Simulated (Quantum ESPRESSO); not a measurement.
# PtS₂: single-point calculation (part 1 of 2)

System: PtS₂ (P-3m1, 3 atoms in the cell).
Method: Kohn-Sham DFT of a periodic cell, LDA, PseudoDojo 0.4.1 SR LDA standard, no spin polarisation (Quantum ESPRESSO 7.5).

The structure derives from an entry of the Crystallography Open Database.

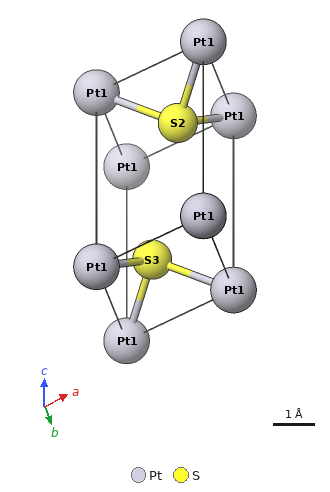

The structure as given in the input (ball-and-stick view of the cell of the calculation, seen at an oblique angle; atoms are numbered from 1 in the order of the input). Near neighbours in the crystal (not all of them lie inside the picture): Pt has 6 S at 2.34 Å; S has 3 Pt at 2.34 Å.

Summary

| quantity | value |
| --- | --- |
| outcome | converged |
| space group (tolerance 0.01 Å) | P-3m1 (164) |
| electrons treated | 30 |
| free energy | −4159.2583 eV |
| Fermi energy | 11.234 eV |
| gap on the k-point mesh | 0.90 eV |
| pressure | 3.15 GPa |
| largest force (length of the vector) | 0.788 eV/Å |
| hardware | 1 thread of Arm Neoverse V2, 24 GiB of memory available, shared host |
| wall time | 65 s |
| peak memory | 0.15 GiB |

Notes

Spin–orbit coupling is left out, which matters for Pt.

The input
```
&CONTROL
  calculation = 'scf'
  prefix = 'pwscf'
  outdir = './tmp'
  pseudo_dir = './pseudo'
  tprnfor = .true.
  tstress = .true.
  disk_io = 'nowf'
/
&SYSTEM
  ibrav = 0
  nat = 3
  ntyp = 2
  ecutwfc = 76
  nbnd = 22
  occupations = 'smearing'
  smearing = 'fd'
  degauss = 0.00367493
/
&ELECTRONS
  conv_thr = 6d-10
  electron_maxstep = 120
  mixing_beta = 0.5
/
ATOMIC_SPECIES
Pt   195.0840 Pt.upf
S     32.0600 S.upf
CELL_PARAMETERS angstrom
   3.5432000000    0.0000000000    0.0000000000
  -1.7716000000    3.0685012107    0.0000000000
   0.0000000000    0.0000000000    5.0388000000
ATOMIC_POSITIONS crystal
Pt     0.0000000000    0.0000000000    0.0000000000
S      0.6666666667    0.3333333333    0.7730000000
S      0.3333333333    0.6666666667    0.2270000000
K_POINTS automatic
9 9 5 0 0 0
```

Launched with:
```bash
OMP_NUM_THREADS=1 pw.x -in pw.in > pw.out
```

What the program printed
```
This program is part of the open-source Quantum ESPRESSO suite
     for quantum simulation of materials; please cite
         "P. Giannozzi et al., J. Phys.:Condens. Matter 21 395502 (2009);
         "P. Giannozzi et al., J. Phys.:Condens. Matter 29 465901 (2017);
         "P. Giannozzi et al., J. Chem. Phys. 152 154105 (2020);
          URL
     in publications or presentations arising from this work. More details at

     Message from routine setup:
     using ibrav=0 with symmetry is DISCOURAGED, use correct ibrav instead

     G-vector sticks info
     --------------------
     sticks:   dense  smooth     PW     G-vecs:    dense   smooth      PW
     Sum         931     931    271                33083    33083    5159

     Using Slab Decomposition

     bravais-lattice index     =            0
     lattice parameter (alat)  =       6.6957  a.u.
     unit-cell volume          =     369.6968 (a.u.)^3
     number of atoms/cell      =            3
     number of atomic types    =            2
     number of electrons       =        30.00
     number of Kohn-Sham states=           22
     kinetic-energy cutoff     =      76.0000  Ry
     charge density cutoff     =     304.0000  Ry
     scf convergence threshold =      6.0E-10
     mixing beta               =       0.5000
     number of iterations used =            8  plain     mixing
     Exchange-correlation= SLA  PW   NOGX NOGC
                           (   1   4   0   0   0   0   0)

     celldm(1)=   6.695678  celldm(2)=   0.000000  celldm(3)=   0.000000
     celldm(4)=   0.000000  celldm(5)=   0.000000  celldm(6)=   0.000000

     crystal axes: (cart. coord. in units of alat)
               a(1) = (   1.000000   0.000000   0.000000 )
               a(2) = (  -0.500000   0.866025   0.000000 )
               a(3) = (   0.000000   0.000000   1.422104 )

     reciprocal axes: (cart. coord. in units 2 pi/alat)
               b(1) = (  1.000000  0.577350 -0.000000 )
               b(2) = (  0.000000  1.154701  0.000000 )
               b(3) = (  0.000000 -0.000000  0.703183 )

     PseudoPot. # 1 for Pt read from file:
     Pt.upf
     Pseudo is Norm-conserving + core correction, Zval = 18.0
     Generated using ONCVPSP code by D. R. Hamann
     Using radial grid of 1340 points,  8 beta functions with:
                l(1) =   0
                l(2) =   0
                l(3) =   1
                l(4) =   1
                l(5) =   2
                l(6) =   2
                l(7) =   3
                l(8) =   3

     PseudoPot. # 2 for S  read from file:
     S.upf
     Pseudo is Norm-conserving + core correction, Zval =  6.0
     Generated using ONCVPSP code by D. R. Hamann
     Using radial grid of 1132 points,  6 beta functions with:
                l(1) =   0
                l(2) =   0
                l(3) =   1
                l(4) =   1
                l(5) =   2
                l(6) =   2

     atomic species   valence    mass     pseudopotential
     Pt               18.00   195.08400     Pt( 1.00)
     S                 6.00    32.06000     S ( 1.00)

     12 Sym. Ops., with inversion, found

   Cartesian axes

     site n.     atom                  positions (alat units)
         1        Pt     tau(   1) = (   0.0000000   0.0000000   0.0000000  )
         2        S      tau(   2) = (   0.5000000   0.2886751   1.0992866  )
         3        S      tau(   3) = (  -0.0000000   0.5773503   0.3228177  )

     number of k points=    50  Fermi-Dirac smearing, width (Ry)=  0.0037
                       cart. coord. in units 2pi/alat
        k(    1) = (   0.0000000   0.0000000   0.0000000), wk =   0.0049383
        k(    2) = (   0.0000000   0.0000000   0.1406367), wk =   0.0098765
        k(    3) = (   0.0000000   0.0000000   0.2812733), wk =   0.0098765
        k(    4) = (   0.0000000   0.1283001   0.0000000), wk =   0.0296296
        k(    5) = (   0.0000000   0.1283001   0.1406367), wk =   0.0296296
        k(    6) = (   0.0000000   0.1283001   0.2812733), wk =   0.0296296
        k(    7) = (   0.0000000   0.2566001   0.0000000), wk =   0.0296296
        k(    8) = (   0.0000000   0.2566001   0.1406367), wk =   0.0296296
        k(    9) = (   0.0000000   0.2566001   0.2812733), wk =   0.0296296
        k(   10) = (   0.0000000   0.3849002   0.0000000), wk =   0.0296296
        k(   11) = (   0.0000000   0.3849002   0.1406367), wk =   0.0296296
        k(   12) = (   0.0000000   0.3849002   0.2812733), wk =   0.0296296
        k(   13) = (   0.0000000   0.5132002   0.0000000), wk =   0.0296296
        k(   14) = (   0.0000000   0.5132002   0.1406367), wk =   0.0296296
        k(   15) = (   0.0000000   0.5132002   0.2812733), wk =   0.0296296
        k(   16) = (   0.1111111   0.1924501   0.0000000), wk =   0.0296296
        k(   17) = (   0.1111111   0.1924501   0.1406367), wk =   0.0592593
        k(   18) = (   0.1111111   0.1924501   0.2812733), wk =   0.0592593
        k(   19) = (   0.1111111   0.3207501   0.0000000), wk =   0.0592593
        k(   20) = (   0.1111111   0.3207501   0.1406367), wk =   0.0592593
        k(   21) = (   0.1111111   0.3207501   0.2812733), wk =   0.0592593
        k(   22) = (   0.1111111   0.4490502   0.0000000), wk =   0.0592593
        k(   23) = (   0.1111111   0.4490502   0.1406367), wk =   0.0592593
        k(   24) = (   0.1111111   0.4490502   0.2812733), wk =   0.0592593
        k(   25) = (   0.1111111   0.5773503   0.0000000), wk =   0.0296296
        k(   26) = (   0.1111111   0.5773503   0.1406367), wk =   0.0592593
        k(   27) = (   0.1111111   0.5773503   0.2812733), wk =   0.0592593
        k(   28) = (   0.2222222   0.3849002   0.0000000), wk =   0.0296296
        k(   29) = (   0.2222222   0.3849002   0.1406367), wk =   0.0592593
        k(   30) = (   0.2222222   0.3849002   0.2812733), wk =   0.0592593
        k(   31) = (   0.2222222   0.5132002   0.0000000), wk =   0.0592593
        k(   32) = (   0.2222222   0.5132002   0.1406367), wk =   0.0592593
        k(   33) = (   0.2222222   0.5132002   0.2812733), wk =   0.0592593
        k(   34) = (   0.3333333   0.5773503   0.0000000), wk =   0.0098765
        k(   35) = (   0.3333333   0.5773503   0.1406367), wk =   0.0197531
        k(   36) = (   0.3333333   0.5773503   0.2812733), wk =   0.0197531
        k(   37) = (   0.0000000   0.1283001  -0.1406367), wk =   0.0296296
        k(   38) = (   0.0000000   0.1283001  -0.2812733), wk =   0.0296296
        k(   39) = (   0.0000000   0.2566001  -0.1406367), wk =   0.0296296
        k(   40) = (   0.0000000   0.2566001  -0.2812733), wk =   0.0296296
        k(   41) = (   0.0000000   0.3849002  -0.1406367), wk =   0.0296296
        k(   42) = (   0.0000000   0.3849002  -0.2812733), wk =   0.0296296
        k(   43) = (   0.0000000   0.5132002  -0.1406367), wk =   0.0296296
        k(   44) = (   0.0000000   0.5132002  -0.2812733), wk =   0.0296296
        k(   45) = (  -0.1111111   0.3207501  -0.1406367), wk =   0.0592593
        k(   46) = (  -0.1111111   0.3207501  -0.2812733), wk =   0.0592593
        k(   47) = (  -0.1111111   0.4490502  -0.1406367), wk =   0.0592593
        k(   48) = (  -0.1111111   0.4490502  -0.2812733), wk =   0.0592593
        k(   49) = (  -0.2222222   0.5132002  -0.1406367), wk =   0.0592593
        k(   50) = (  -0.2222222   0.5132002  -0.2812733), wk =   0.0592593

     Dense  grid:    33083 G-vectors     FFT dimensions: (  40,  40,  54)

     Initial potential from superposition of free atoms

     starting charge      29.9998, renormalised to      30.0000
     Starting wfcs are   18 randomized atomic wfcs +    4 random wfcs

     Self-consistent Calculation

     iteration #  1     ecut=    76.00 Ry     beta= 0.50
     Davidson diagonalization with overlap
     ethr =  1.00E-02,  avg # of iterations =  5.8

     total energy              =    -305.49020939 Ry
     estimated scf accuracy    <       0.46078506 Ry

     iteration #  2     ecut=    76.00 Ry     beta= 0.50
     Davidson diagonalization with overlap
     ethr =  1.54E-03,  avg # of iterations =  2.3

     total energy              =    -305.60023063 Ry
     estimated scf accuracy    <       0.62260656 Ry

     iteration #  3     ecut=    76.00 Ry     beta= 0.50
     Davidson diagonalization with overlap
     ethr =  1.54E-03,  avg # of iterations =  1.7

     total energy              =    -305.69885609 Ry
     estimated scf accuracy    <       0.00472234 Ry

     iteration #  4     ecut=    76.00 Ry     beta= 0.50
     Davidson diagonalization with overlap
     c_bands:  1 eigenvalues not converged
     ethr =  1.57E-05,  avg # of iterations =  8.4

     total energy              =    -305.69974140 Ry
     estimated scf accuracy    <       0.00083753 Ry

     iteration #  5     ecut=    76.00 Ry     beta= 0.50
     Davidson diagonalization with overlap
     ethr =  2.79E-06,  avg # of iterations =  3.3

     total energy              =    -305.69984179 Ry
     estimated scf accuracy    <       0.00000747 Ry

     iteration #  6     ecut=    76.00 Ry     beta= 0.50
     Davidson diagonalization with overlap
     ethr =  2.49E-08,  avg # of iterations =  3.4

     total energy              =    -305.69984636 Ry
     estimated scf accuracy    <       0.00000137 Ry

     iteration #  7     ecut=    76.00 Ry     beta= 0.50
     Davidson diagonalization with overlap
     ethr =  4.56E-09,  avg # of iterations =  2.0

     total energy              =    -305.69984657 Ry
     estimated scf accuracy    <       0.00000002 Ry

     iteration #  8     ecut=    76.00 Ry     beta= 0.50
     Davidson diagonalization with overlap
     ethr =  7.23E-11,  avg # of iterations =  4.0

     total energy              =    -305.69984658 Ry
     estimated scf accuracy    <       0.00000003 Ry

     iteration #  9     ecut=    76.00 Ry     beta= 0.50
     Davidson diagonalization with overlap
     ethr =  7.23E-11,  avg # of iterations =  1.9

     total energy              =    -305.69984658 Ry
     estimated scf accuracy    <          6.2E-10 Ry

     iteration # 10     ecut=    76.00 Ry     beta= 0.50
     Davidson diagonalization with overlap
     ethr =  2.07E-12,  avg # of iterations =  2.3

     End of self-consistent calculation

          k = 0.0000 0.0000 0.0000 (  4131 PWs)   bands (ev):

   -88.9771 -43.0837 -43.0837 -42.9077  -4.7753  -1.4730   3.6996   3.6996
     3.8319   6.7765   6.7765   8.9811   9.6481   9.6481  10.6576  13.2118
    13.2118  15.4043  16.2641  18.5237  18.5237  22.5484

          k = 0.0000 0.0000 0.1406 (  4149 PWs)   bands (ev):

   -88.9771 -43.0837 -43.0837 -42.9078  -4.6887  -1.7215   3.7064   3.7064
     4.2402   6.7682   6.7682   8.8249   9.5809   9.5809  10.3184  13.3715
    13.3715  15.5170  16.9013  18.4363  18.4363  21.6159

          k = 0.0000 0.0000 0.2813 (  4160 PWs)   bands (ev):

   -88.9771 -43.0837 -43.0837 -42.9079  -4.5246  -2.1156   3.7174   3.7174
     4.9902   6.7554   6.7554   8.3463   9.4774   9.4774   9.9311  13.6446
    13.6446  15.9795  17.7772  18.2493  18.2493  20.2509

          k = 0.0000 0.1283 0.0000 (  4122 PWs)   bands (ev):

   -88.9770 -43.0865 -43.0844 -42.9073  -4.6069  -1.5827   3.8117   3.8375
     4.0010   6.5314   6.6536   8.4980   9.6202   9.6539  10.7538  12.5503
    13.0857  16.1785  16.8846  18.2210  19.0476  21.4931

          k = 0.0000 0.1283 0.1406 (  4143 PWs)   bands (ev):

   -88.9770 -43.0865 -43.0844 -42.9074  -4.5220  -1.7958   3.7095   3.8071
     4.4810   6.4940   6.6555   8.4637   9.3267   9.7098  10.7021  12.8064
    12.9382  16.1504  17.0614  18.4358  19.2564  20.6716

          k = 0.0000 0.1283 0.2813 (  4144 PWs)   bands (ev):

   -88.9770 -43.0865 -43.0844 -42.9075  -4.3580  -2.1527   3.6915   3.8198
     5.1196   6.4804   6.6307   8.4813   8.7939   9.6211  10.5321  12.9251
    13.1686  16.5011  17.3424  18.7676  19.0423  19.6733

          k = 0.0000 0.2566 0.0000 (  4140 PWs)   bands (ev):

   -88.9769 -43.0935 -43.0862 -42.9065  -4.1345  -1.8444   4.0988   4.1215
     4.5200   5.7653   6.4583   7.8263   9.3900   9.4095  10.3364  12.2131
    13.0483  16.2814  18.0134  18.9531  19.9233  19.9497

          k = 0.0000 0.2566 0.1406 (  4142 PWs)   bands (ev):

   -88.9769 -43.0935 -43.0862 -42.9065  -4.0613  -1.9670   3.7896   4.0767
     5.0144   5.6601   6.4816   7.8197   9.4722   9.5538  10.8104  11.7638
    12.6982  15.9573  17.6992  19.2298  20.0283  20.5541

          k = 0.0000 0.2566 0.2813 (  4140 PWs)   bands (ev):

   -88.9769 -43.0935 -43.0862 -42.9066  -3.9003  -2.2382   3.6960   4.0834
     5.2241   5.8697   6.4497   7.8778   9.4991   9.5891  10.3950  11.8227
    12.6829  16.0760  17.7899  18.7931  20.3241  20.4921

          k = 0.0000 0.3849 0.0000 (  4136 PWs)   bands (ev):

   -88.9767 -43.1015 -43.0882 -42.9055  -3.4733  -2.1330   3.9704   4.3987
     5.1948   5.3320   6.5129   7.5309   8.7297   8.7544   9.4115  12.3833
    13.3067  15.9563  18.0840  19.1899  19.4364  20.0553

          k = 0.0000 0.3849 0.1406 (  4136 PWs)   bands (ev):

   -88.9767 -43.1015 -43.0882 -42.9055  -3.4415  -2.1405   3.6939   4.3556
     4.8276   5.8127   6.5715   7.5680   8.8413   8.8813  10.1477  11.7128
    12.9276  15.7705  17.2349  19.8825  19.9879  20.7664
```
